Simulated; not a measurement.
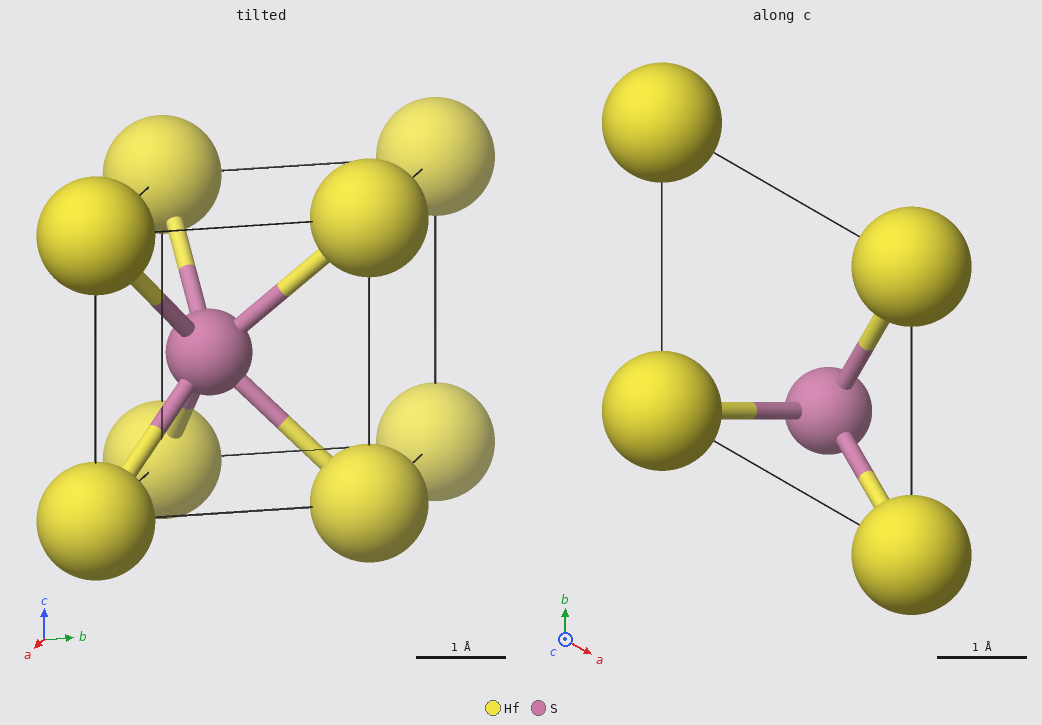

We look at a ball-and-stick model of the crystal slightly off an axis and along the c axis. The frame is the conventional unit cell; atoms at its boundary are shown with their periodic copies.

Cell: a = 3.240 Å, b = 3.240 Å, c = 3.323 Å, α = 90.00°, β = 90.00°, γ = 120.00°.

Contacts drawn as bonds: Hf–S up to 3.15 Å (cut-off distances).

Q: Determine the stoichiometry.

A: HfS. The cell holds 1 Hf, 1 S, counting shared atoms by their share.

Q: Determine the space group.

A: P-6m2 (No. 187), with Hf on 1a and S on 1f.

Q: To which structure type does it belong?

A: Tungsten carbide (WC) type.

Q: What is S bonded to?

A: Six Hf in a trigonal prismatic arrangement at about 2.5 Å.

Provenance: a structure listed in the Materials Project. It was relaxed with the program, DFT LDA, scalar-relativistic, plane waves, PAW under a constraint or pressure on the cell, so some stress remains.

At this level of theory the cell isn't at rest (compressed, at 15 GPa), so its distances can differ from those at equilibrium, the more so the softer the solid.

Cost: the LDA cell relaxation behind this (2 atoms in its input) took 1.8 min on one thread of AMD EPYC (Zen 3), with a peak memory of 0.42 GiB. Command: `dft run input.yaml --threads 1 --pin off --max-ram 3072MiB --backend cpu --events-out ev --progress --plain --runs-dir out`. The host was shared, so the time is rough. The program was a development build.
